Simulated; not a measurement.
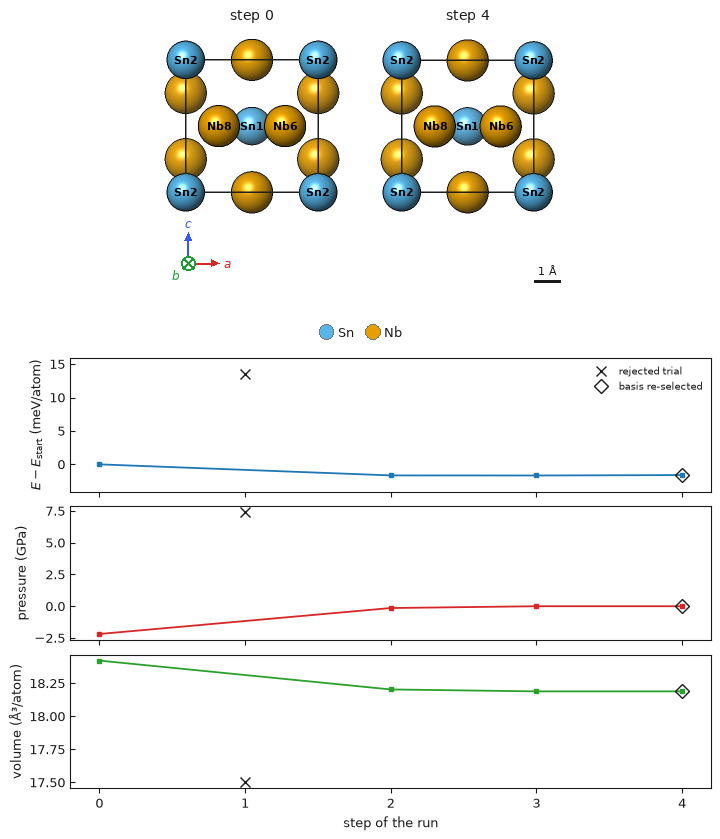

First and last geometry of a relaxation of solid Nb₃Sn (set up in Pm-3n), with the history of the run. A spheres-only model of the cell of the calculation, seen along the b axis.

The run lets cell and atoms move.

All numbers below come from an electronic-structure code, Kohn-Sham DFT of a periodic cell, PBEsol, built-in PAW.

The input:
```yaml
crystal:
  lattice:
    - [5.2821, 0.0, 0.0]
    - [0.0, 5.2821, 0.0]
    - [0.0, 0.0, 5.2821]
  atoms:
    - { symbol: Sn, position: [0.5, 0.5, 0.5] }
    - { symbol: Sn, position: [0.0, 0.0, 0.0] }
    - { symbol: Nb, position: [0.0, 0.5, 0.25] }
    - { symbol: Nb, position: [0.0, 0.5, 0.75] }
    - { symbol: Nb, position: [0.5, 0.25, 0.0] }
    - { symbol: Nb, position: [0.75, 0.0, 0.5] }
    - { symbol: Nb, position: [0.5, 0.75, 0.0] }
    - { symbol: Nb, position: [0.25, 0.0, 0.5] }
hamiltonian:
  xc: pbesol
  pseudopotentials: { kind: paw }
kpoints:
  mp_grid: { grid: [5, 5, 5] }
scf:
  occupations: { method: fermi_dirac, width: 0.05 }
output:
  forces: true
  stress: true
  eigenvalues: true
relax:
  f_tol: 0.01
  max_steps: 40
  cell: { stress_tol: 0.05 }
```

Run as
```bash
dft run input.yaml --threads 4 --pin off --max-ram 11264MiB --backend cpu --events-out ev --progress --plain --runs-dir out
```

Question: Did the run converge, and what did it change?

Answer: It converged. The atoms keep their places relative to the cell (all moves are under 0.005 Å). The volume changes by −1.3 %, with a = b = c 5.282 → 5.260 Å (−0.4 %). Near-neighbour distances that change, for instance: Nb–Nb 3.235 → 3.221 Å, Nb–Sn 2.953 → 2.940 Å, Nb–Nb 2.641 → 2.630 Å. The space group stays Pm-3n (No. 223). After 2 accepted moves (4 points after the start) the energy has fallen by 1.6 meV per atom. All forces vanish by symmetry, so only the cell relaxes. The pressure goes from −2.18 to 0.00 GPa. The line search rejected the trial step at point 1 of the run, counted from 0. The SCF was repeated once at an unchanged geometry on a basis and grid sized afresh for the cell, which shifted the energy by 0.1 meV per atom at most. At step 1 the optimiser overshot: the energy rose above the start, and later steps came back.

Cost: the PBEsol cell relaxation behind this (8 atoms in its input) took 8.3 s on 4 threads of AMD EPYC 7R13 (Zen 3), with a peak memory of 0.63 GiB. The host was shared, and the program was a development build.
